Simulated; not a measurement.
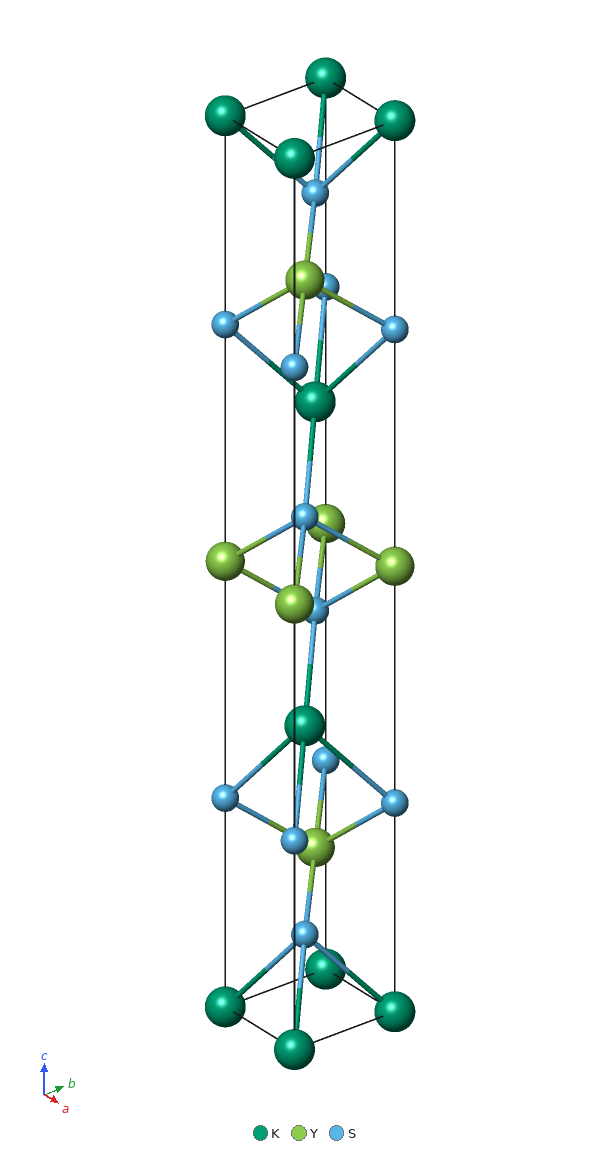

This ball-and-stick model is shown slightly off an axis. The parallelepiped is the conventional unit cell.

The box has a = 4.04 Å, b = 4.04 Å, c = 21.95 Å, α = 90.00°, β = 90.00°, γ = 120.00°.

**Determine the stoichiometry.**

KYS2. The cell holds 3 K, 3 Y, 6 S, counting shared atoms by their share.

**What space-group symmetry does the structure have?**

R-3m (No. 166), with K on 3a, Y on 3b and S on 6c.

**Which known structure type is this?**

Α-NaFeO₂ type.

**Describe the connectivity.**

With all bonds counted the structure is a three-dimensional framework. Leaving out the bonds to K, what remains is YS2 layers parallel to (001).

It derives from a measured structure from the Crystallography Open Database. Earlier steps of the study may have refined or changed the cell and positions. The program was used for an electronic-structure calculation on it.

Timing: the run behind this (4 atoms in its input, 2 SCF iterations) needed 28 s of wall time on one thread (processor not recorded). Command: `dft run input.yaml --threads 1 --pin off --max-ram 2560MiB --backend cpu --events-out ev --progress --plain --runs-dir out`. The program was a development build.
